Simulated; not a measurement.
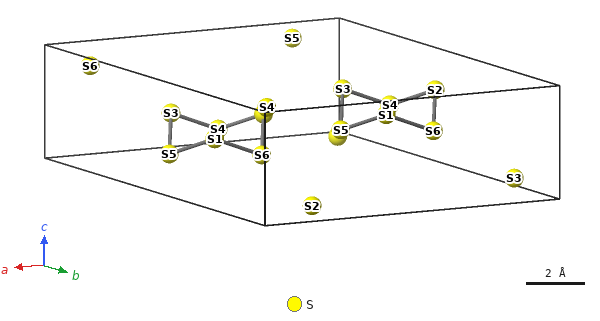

Reference structure: crystalline S (built on the database structure type). The picture is a ball-and-stick view of the conventional cell (3 times the calculation's cell), seen from a free direction. Lengths and directions refer to the drawn axes.

Computed with an electronic-structure code, DFT, HSE06, plane waves, PAW. (plane-wave cutoff 420 eV; k-point mesh 4 × 4 × 4; occupations fixed; no spin polarisation)

Change: The cell is strained by +3.0 % along a and none across it (volume +3.0 %) and atoms are displaced by up to 0.05 Å (root mean square over those that move 0.04 Å) relative to the cell: S2 0.05 Å along +a. No relaxation follows.

Input file:
```yaml
crystal:
  lattice:
    - [5.521512953, 3.0952975917, 1.394946327]
    - [-5.521512953, 3.0952975917, 1.394946327]
    - [0.0, -6.1905951835, 1.3949463269]
  atoms:
    - { symbol: S, position: [0.2572227562, 0.1532480997, 0.9189489561] }
    - { symbol: S, position: [0.9183224634, 0.2500766926, 0.1485692092] }
    - { symbol: S, position: [0.140496328, 0.9121810747, 0.2514428555] }
    - { symbol: S, position: [0.7427772438, 0.8467519003, 0.0810510439] }
    - { symbol: S, position: [0.0816775366, 0.7499233074, 0.8514307908] }
    - { symbol: S, position: [0.859503672, 0.0878189253, 0.7485571445] }
kpoints:
  mp_grid: { grid: [4, 4, 4] }
  band_path:
    path:
      - [0.0, 0.0, 0.0]
      - [0.5, 0.0, 0.0]
      - [0.5, -0.5, 0.5]
      - [0.2005166863, -0.7994833137, 0.2005166863]
      - [0.5, -0.5, 0.0]
      - [0.255208, -0.182292, -0.208333]
    npoints: 1
hamiltonian:
  xc: hse06
scf:
  occupations: { method: fixed }
  n_extra_bands: 5
output:
  forces: true
  stress: true
  eigenvalues: true
```

Run as
```bash
dft run input.yaml --threads 4 --pin off --max-ram 4608MiB --backend cpu --events-out ev --progress --plain --runs-dir out
```

### What is the effect?

The space group (tolerance 0.01 Å) goes from R-3 (No. 148) to P-1 (No. 2). It lowers the energy by 5.0 meV per atom. Pressure: 0.2 GPa before, −0.1 GPa after. The principal stresses (compression positive) are 1.1 GPa along c, −0.4 GPa along [1 2 0], −1.0 GPa along a. The largest forces, 0.36 eV/Å, act on 6 atoms; on S3 it points roughly along [0 1 −2]. The forces point along the displacements, not back (cosine 0.57). The band gap: 2.93 eV before, 2.87 eV after.

The changed structure in the same view:

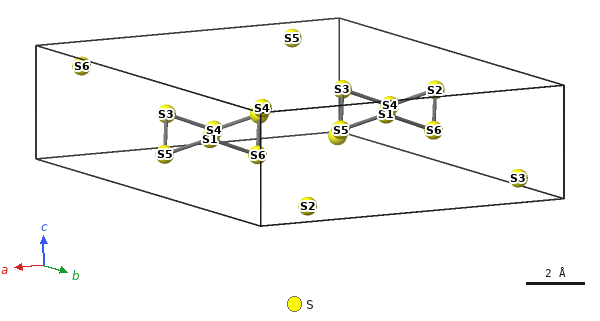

Run times: of two timed runs behind this (HSE06 single point; inputs of 6 atoms), the shorter needed 60 s of wall time and the longer 1.7 min, on 4 threads of Arm Neoverse V1. The hosts were shared, so the times are rough. The program was a development build.
